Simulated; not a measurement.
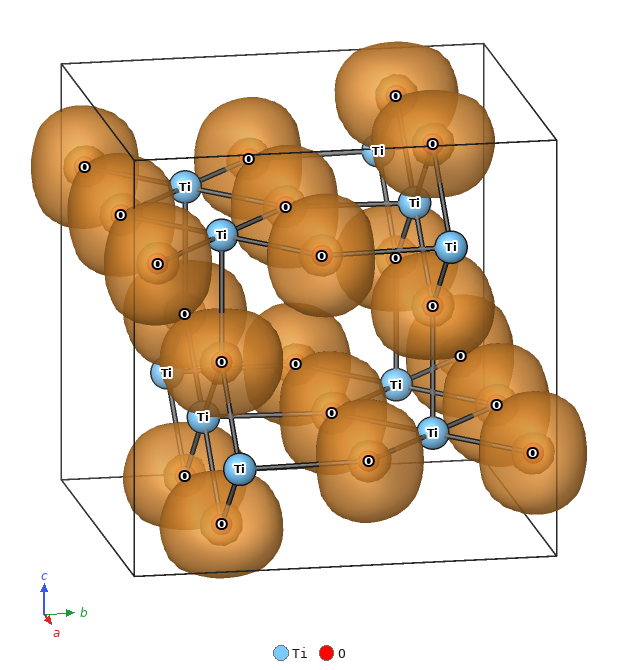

Figure. TiO2. Isosurface of the electron localisation function at 0.65 (orange), seen slightly off an axis. Core shells and regions of very low density are left out. Sticks mark near contacts.

Space group Imma; a cell that goes back to a database of computed crystals (as listed there, or changed since), not necessarily the ambient phase; computed pressure about −14 GPa in this cell.

Method: Kohn-Sham DFT of a periodic cell, LDA, built-in PAW.

In a PAW calculation such maps are meaningful between the atoms, not at the nuclei.

> Where are the electrons localised?

At this value the surface marks out 16 regions wrapped around O (the valence shell of each), counted in one cell of 24 atoms. Regions shared between cells count once. Profiles from the grid: Ti–O (1.94 Å): the ELF peaks at about 0.80 in the valence shell of O, 0.6 Å from its nucleus, and is about 0.20 at the midpoint: no localised pair shows between them. Ti–O (1.98 Å): the ELF peaks at about 0.85 in the valence shell of O, 0.6 Å from its nucleus, and is about 0.20 at the midpoint: no shared electron pair shows on this line.

> Metal or insulator at this level of theory?

It is gapped, with a Kohn–Sham gap of 1.8 eV on the k-point mesh, an upper bound to the gap of this method.

Timing: the LDA band structure behind this (12 atoms in its input) took 21 s (wall time) on 4 threads of Arm Neoverse V2, with a peak memory of 0.9 GiB. The command was `dft run input.yaml --threads 4 --pin off --max-ram 11264MiB --backend cpu --events-out ev --progress --plain --runs-dir out`. The host was shared, so the time is rough. The program was a development build.
